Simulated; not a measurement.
## Energy of TaRu along a strain of the cell

System: TaRu (Cmmm, 2 atoms in the cell).
Method: DFT r2SCAN, scalar-relativistic, plane waves, PAW, no spin polarisation.

The 9 runs differ only in the geometry, by a strain of the cell at fixed fractional positions. Against run 5, the strain is εxx = η. The structure derives from a Materials Project entry.

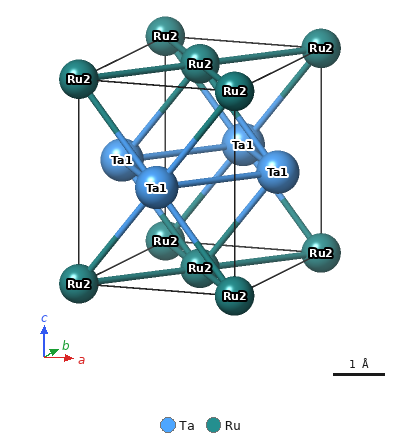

Figure 1. The structure of run 5 (ball-and-stick view of the cell 2 times as large as that of the calculation, set on its symmetry axes, seen slightly off an axis; atoms are numbered from 1 in the order of the input).

**Input of run 5**
```yaml
crystal:
  lattice:
    - [1.67066322, -2.341613, 0.0]
    - [1.67066322, 2.341613, 0.0]
    - [0.0, 0.0, 4.162423]
  atoms:
    - { symbol: Ta, position: [0.5, 0.5, 0.5] }
    - { symbol: Ru, position: [0.0, 0.0, 0.0] }
basis:
  ecutwfc: 500
kpoints:
  mp_grid: { grid: [18, 18, 12] }
hamiltonian:
  xc: r2scan
scf:
  occupations: { method: gaussian, width: 0.15 }
output:
  forces: true
  stress: true
  eigenvalues: true
```

Command:
```bash
dft run input.yaml --threads 1 --pin off --max-ram 2560MiB --backend cpu --events-out ev --progress --plain --runs-dir out
```

Run 2 differs from it as follows:
```diff
-    - [1.67066322, -2.341613, 0.0]
-    - [1.67066322, 2.341613, 0.0]
+    - [1.60449834, -2.341613, 0.0]
+    - [1.60449834, 2.341613, 0.0]
```

**Results, with one run withheld**

| run | strain parameter η (%) | free energy per atom, from the lowest run given (meV) | pressure (GPa) |
| --- | --- | --- | --- |
| 1 | −4.9505 | 10.09 | 5.57 |
| 2 | −3.9604 | ? | ? |
| 3 | −2.9703 | 0.07 | −0.10 |
| 4 | −1.9802 | 0.00 | −2.70 |
| 5 | 0.0000 | 8.54 | −7.48 |
| 6 | 0.9901 | 16.69 | −9.67 |
| 7 | 1.9802 | 27.15 | −11.74 |
| 8 | 2.4752 | 33.19 | −12.74 |
| 9 | 2.9703 | 39.73 | −13.71 |

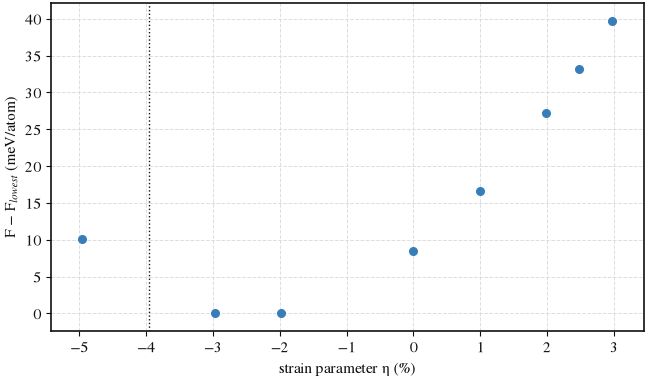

Figure 2. Free energy per atom of the runs given; the dotted line marks run 2.

Estimate the energy of run 2 from the others.

A cubic polynomial in the coordinate, fitted to the 8 runs given, misses them by at most 0.02 meV per atom. With x = η + 0.1856, it reads F = 7.2673 + 6.5291 x + 1.3109 x² − 0.038517 x³ (meV per atom). At run 2 it gives 3.37 meV per atom, and the run itself gives 3.34. The fit has its minimum at η = −2.4499 %.

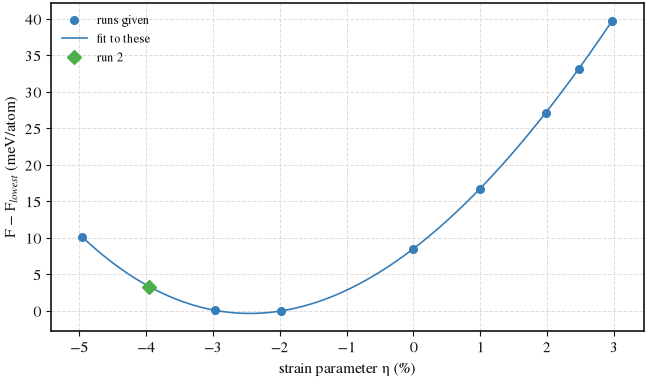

Figure 3. The fit and the withheld run.

**Output, shortened to warnings, some set-up lines, iterations and results (run 2)**
```
Basis set: ecut = 500 eV, 783 PW (Γ), exchange–correlation on 96×96×128 points (64 copies of the dense FFT grid, shifted against one another)
Symmetry: 8 space group operations
k-points: 637 of 3888
Initial density: superposition of atomic densities (neutral atoms: chi_scale 0, normalization atom), corrected by the library's trained network
[...]
SCF iter   1: F=—  HF=-15835.315696 eV  |F-HF|=—  |Δ(HF+E_count)|=         —  Δρ=1.26e-2  dr2=6.01e-2  dr2_τ=3.67e-2  ethr=1.77e-3  ⟨swp⟩=5.1  Hψ=53792  notcnv=0
SCF iter   2: F=—  HF=-15835.335926 eV  |F-HF|=—  |Δ(HF+E_count)|=   2.02e-2  Δρ=6.84e-3  dr2=2.17e-2  dr2_τ=4.15e-3  ethr=2.07e-4  ⟨swp⟩=1.8  Hψ=20090  notcnv=0  defer=1
SCF iter   3: F=—  HF=-15835.334845 eV  |F-HF|=—  |Δ(HF+E_count)|=   1.08e-3  Δρ=4.07e-3  dr2=4.72e-3  dr2_τ=5.78e-4  ethr=7.47e-5  ⟨swp⟩=2.1  Hψ=15115  notcnv=0  defer=1
SCF iter   4: F=—  HF=-15835.334979 eV  |F-HF|=—  |Δ(HF+E_count)|=   1.34e-4  Δρ=1.22e-3  dr2=4.20e-4  dr2_τ=1.75e-5  ethr=1.63e-5  ⟨swp⟩=1.2  Hψ=12484  notcnv=0  defer=1
SCF iter   5: F=—  HF=-15835.335019 eV  |F-HF|=—  |Δ(HF+E_count)|=   3.95e-5  Δρ=2.25e-4  dr2=1.08e-5  dr2_τ=1.72e-6  ethr=1.45e-6  ⟨swp⟩=2.1  Hψ=16736  notcnv=0  defer=1
SCF iter   6: F=—  HF=-15835.335026 eV  |F-HF|=—  |Δ(HF+E_count)|=   7.34e-6  Δρ=8.76e-5  dr2=2.00e-6  dr2_τ=1.43e-7  ethr=3.72e-8  ⟨swp⟩=2.3  Hψ=19717  notcnv=0  defer=1
SCF iter   7: F=—  HF=-15835.335027 eV  |F-HF|=—  |Δ(HF+E_count)|=   8.99e-7  Δρ=1.66e-5  dr2=1.11e-7  dr2_τ=4.34e-9  ethr=6.89e-9  ⟨swp⟩=2.6  Hψ=19419  notcnv=0  defer=1
SCF iter   8: F=-15835.335027 eV  HF=-15835.335027 eV  |F-HF|=2.84e-8  |Δ(HF+E_count)|=   2.37e-8  Δρ=6.64e-6  dr2=3.22e-8  dr2_τ=1.82e-9  ethr=3.45e-10  ⟨swp⟩=5.0  Hψ=42337  …
SCF 1 converged in 8 iterations: F = -15835.335027 eV  dr2 = 3.22e-8
SCF converged after 8 iterations
Free energy (F): -15835.335027 eV
Harris-Foulkes:  -15835.335027 eV  (|F-HF|=2.84e-8)
Internal energy: -15835.311901 eV  (E = F + TS)
E sigma→0 (E₀):  -15835.323464 eV
Entropy (-TS):   -0.023126 eV (-11.563 meV/atom)
Fermi energy:    21.247761 eV
--- Per-component energies (eV) ---
  E_band       = -193.877259
  E_kinetic    = 882.539959
  E_local      = -1922.083159  (includes V_loc(G=0)·N_el)
  E_nonlocal   = 358.581460
  E_hartree    = 648.124788
  E_xc         = -389.134855
  E_vxc        = -489.715659  (∫ρ·V_xc dr)
  E_paw        = -11902.394859  (= ΣΔE_a)
  E_vpaw       = -349.561293  (= ΣTr[D̂ρ^β])
  E_aug_tail   = 0.000175  (compensation charges beyond the density's cutoff)
  E_vtau       = 30.107211  (kinetic-family band-sum trace: ∫τ·v_τ [+ j·A + Jᵃ·Aᵃ] dr)
  E_ewald      = -3509.878174
  E_core_change = -1.067236  (= ΣΔE_core)
  E_smearing   = -0.023126  (= −TS)
  E_closure    = -0.000000  (closes the sum)
  Σ components = -15835.335027   (vs F -15835.335027, Δ=0.00e0)
--- Forces (eV/Å), atoms counted from 1 ---
  atom   1  Ta    -0.00000000     0.00000000     0.00000000
  atom   2  Ru    -0.00000000     0.00000000     0.00000000
  max |Σ_I F_I| component: 6.71e-30 eV/Å
--- Stress (GPa, compression-positive) ---
        4.930753       0.000000       0.000000
        0.000000      -0.243745       0.000000
        0.000000       0.000000       3.259931
  P = ⅓ Tr σ = 2.6490 GPa (26.490 kbar)
```

Notes: Spin–orbit coupling is left out, which matters for Ta.

Timing: 9 timed runs behind this (r2SCAN single point; inputs of 2 atoms) took 64 s to 1.7 min of wall time each (median 76 s), on one thread of Intel Xeon at 2.5 GHz (Skylake/Cascade Lake). The hosts were shared with other jobs. The program was a development build.
